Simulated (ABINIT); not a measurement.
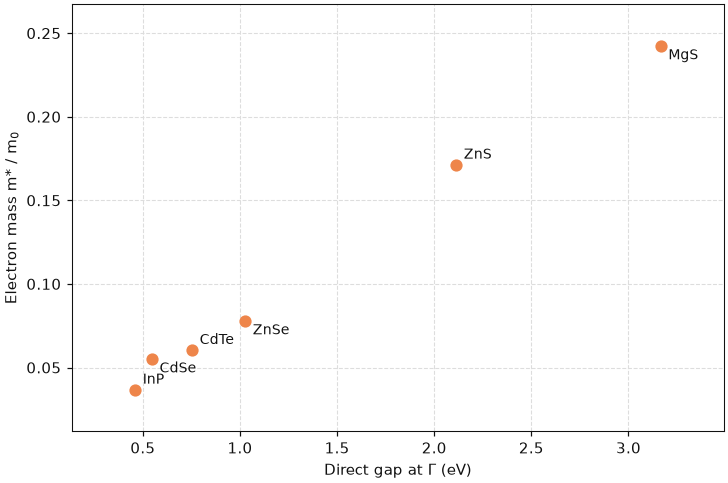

Electron mass at the conduction-band bottom at Γ (harmonic mean of the principal masses, from density-functional perturbation theory in ABINIT) against the direct gap on the same cell, functional and potentials, for zincblende compounds. No spin polarisation, no spin-orbit coupling; potentials: PseudoDojo NC SR LDA v0.4.1 standard, PseudoDojo NC SR PBE v0.4.1 standard and PseudoDojo NC SR PBEsol v0.4 stringent.

### How does the electron mass follow the gap?

The two-band k·p rule m0/m* = 1 + Ep/Eg turns each pair into an energy Ep: InP 12.1, CdSe 9.3, CdTe 11.7, ZnSe 12.1, ZnS 10.2 and MgS 9.9 eV, with a median of 11.0 eV. Ep varies from compound to compound, so the gap fixes the mass only roughly.

```
compound  functional  a (Å)  gap at Γ (eV)  m*/m0
     InP         LDA  5.869          0.460  0.037
    CdSe         PBE  6.141          0.547  0.055
    CdTe      PBEsol  6.410          0.753  0.060
    ZnSe         LDA  5.668          1.027  0.078
     ZnS         PBE  5.404          2.113  0.171
     MgS         LDA  5.666          3.166  0.243
```

This Ep is only what the two-band rule gives at this level of theory; tabulated Kane energies are larger. An understated gap makes such a mass too light. Spin-orbit coupling is left out, which matters for Te, In and Se. InP and ZnSe: the cell was built from a pattern and not relaxed, so its bond lengths can be off. The usual form of CdSe is wurtzite, though both occur. The usual form of MgS is rocksalt.

Run times: 12 timed runs behind this (inputs of 2 atoms) took 18 s to 5.7 min of wall time each (median 50 s), on 1 to 4 threads or MPI ranks of various AMD EPYC, Arm Neoverse and Intel Xeon processors. For example: LDA single point (3 runs), 19 to 46 s each on one thread; PBE single point (2 runs), 35 to 43 s each on 1 to 4 threads or MPI ranks; PBEsol single point, 91 s on one thread. This isn't a like-for-like benchmark. The hosts were shared with other jobs.
